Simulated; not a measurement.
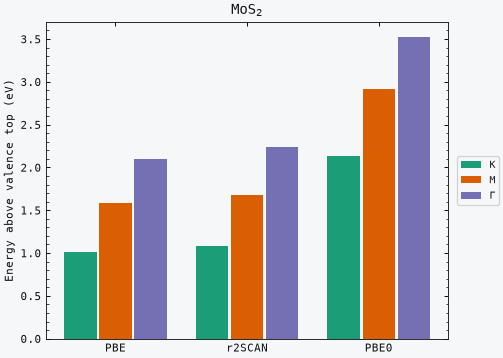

Lowest conduction level at each named k point, counted from the valence-band top at Γ, by several methods on one cell of MoS$_{2}$, space group P6_3/mmc, 6 atoms in the cell, relaxed with r2SCAN+rVV10; a = 3.173 Å, c = 12.436 Å (hexagonal axes). All runs are without spin-orbit coupling and carry no moments. In some of the methods the smallest gap lies off these points.

```csv
method,program,K (eV),M (eV),Γ (eV)
PBE,unnamed code,1.01,1.58,2.10
r2SCAN,unnamed code,1.08,1.68,2.24
PBE0,unnamed code,2.13,2.91,3.52
```

> One method is left out: HSE06. Predict its row. It was run as: HSE06, built-in PAW set, 6×6×2 k mesh, 420 eV cutoff, fixed occupations.

HSE06 screens off the long-range part of PBE0's exact exchange, so it lies between PBE and PBE0, here 0.65 eV under PBE0 at K. HSE06 gives 1.48 eV at K, 2.22 eV at M and 2.83 eV at Γ, which is +0.47 eV from PBE at K.

> Does HSE06 shift these levels rigidly from PBE?

The shifts are +0.47 eV at K, +0.64 eV at M and +0.73 eV at Γ, and at points that aren't plotted +0.72 eV (A), +0.64 eV (L) and +0.47 eV (H): over the named points that both runs hold, a spread of 0.26 eV on a mean of 0.61 eV, so one shift doesn't describe them.

> How do the methods rank at K?

From low to high: PBE 1.01, r2SCAN 1.08, HSE06 1.48, PBE0 2.13 eV.

Settings. PBE: built-in PAW set, 12×12×2 k mesh, 420 eV cutoff, Fermi-Dirac smearing of 0.02 eV. r2SCAN: built-in PAW set, 12×12×2 k mesh, 500 eV cutoff, fixed occupations. PBE0: built-in PAW set, 6×6×2 k mesh, 420 eV cutoff, fixed occupations.

These are four of the 7 methods that were run on this cell. Spin-orbit coupling is left out, which matters for Mo. r2SCAN, HSE06 and PBE0: the PAW data sets were made with another functional. LDA, GGA and most meta-GGA functionals understate gaps. HSE06 and PBE0: the k mesh is thin for exact exchange. Over all k points computed the smallest gap is 0.94 eV in PBE and 1.03 eV in r2SCAN, from the valence top at Γ to the conduction bottom at a point off the named ones.

Wall-clock times with 6 atoms in the input: PBE band structure, 5.8 s on 2 threads; r2SCAN single point, 7.9 s on 2 threads; HSE06 single point, 37 s on one NVIDIA H100 GPU, with 2 threads; PBE0 single point, 78 s on one NVIDIA H100 GPU, with 2 threads. They ran on 2 threads of AMD EPYC 7R13 (Zen 3), plus one NVIDIA H100 GPU for 2 of the runs. The times give a sense of scale, and aren't a controlled comparison. The hosts were shared with other jobs. The program was a development build.
